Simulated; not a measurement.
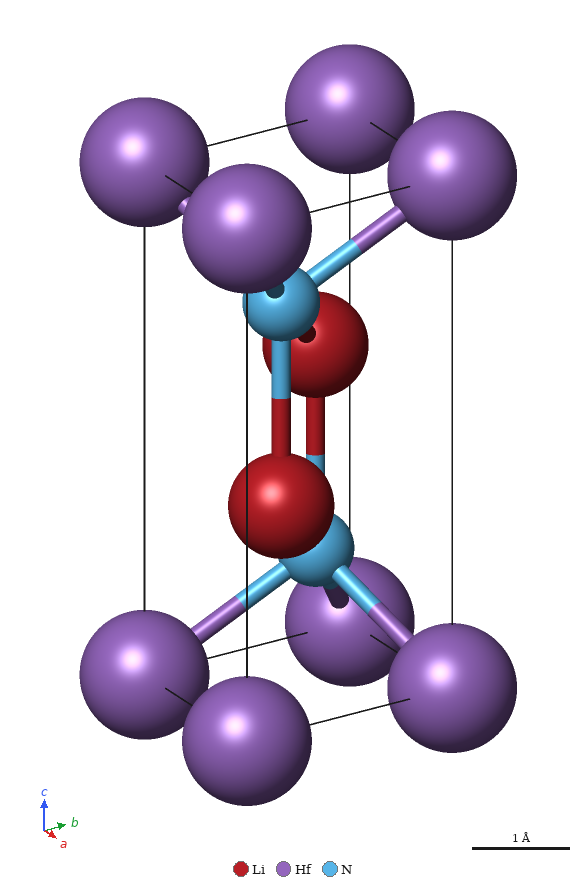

Structure drawing (ball-and-stick), viewed slightly off an axis. Lines trace the edges of the conventional unit cell. Cell: a = 3.26 Å, b = 3.26 Å, c = 5.47 Å, α = 90.00°, β = 90.00°, γ = 120.00°.

The structure comes from a structure listed in the Materials Project. Earlier steps of the study may have refined or changed the cell and positions. The program was used for an electronic-structure calculation on it.

### In words:

The formula is Li₂HfN₂. It is primitive hexagonal, space group P-3m1 (No. 164). The arrangement is known as CaAl₂Si₂ type. Cell content 2 Li, 1 Hf, 2 N; Z = 1. The coordination shell of Li holds four N in a distorted tetrahedral arrangement at about 2.1 to 2.2 Å. About every Hf there are six N in an octahedral arrangement at about 2.2 Å. Around each N lie four Li and three Hf (about 2.1 to 2.2 Å to Li, 2.2 Å to Hf). Not all metal-metal contacts are counted. With all bonds counted the structure is a three-dimensional framework. Leaving out the bonds to Li, what remains is HfN2 layers parallel to (001).

Computational set-up: unnamed code, DFT PBE, scalar-relativistic, plane waves, PAW, cutoff 420 eV, k-grid 9×9×6, Gaussian smearing of 0.02 eV, no spin polarisation.

### How large a gap does the method give, if there is one?

A semiconductor at this level, with a gap of 1.83 eV, indirect.

### Predict the Bader charges.

Li +0.84 e; Hf +2.25 e; N -1.96 e.

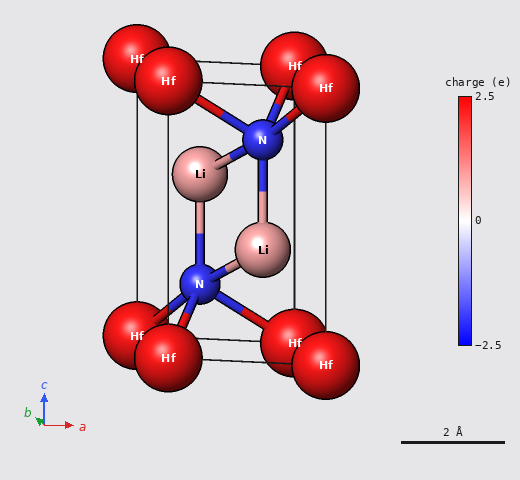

The atoms coloured by those charges. The run's cell of 5 atoms is drawn.

### Is this the optimised geometry for these settings?

Yes. All forces vanish to within 0.01 eV/Å. The pressure is 0.0 GPa, close to zero.

The PBE single point behind this (5 atoms in its input) took 49 s (wall time) on one thread (processor not recorded). The program was a development build.
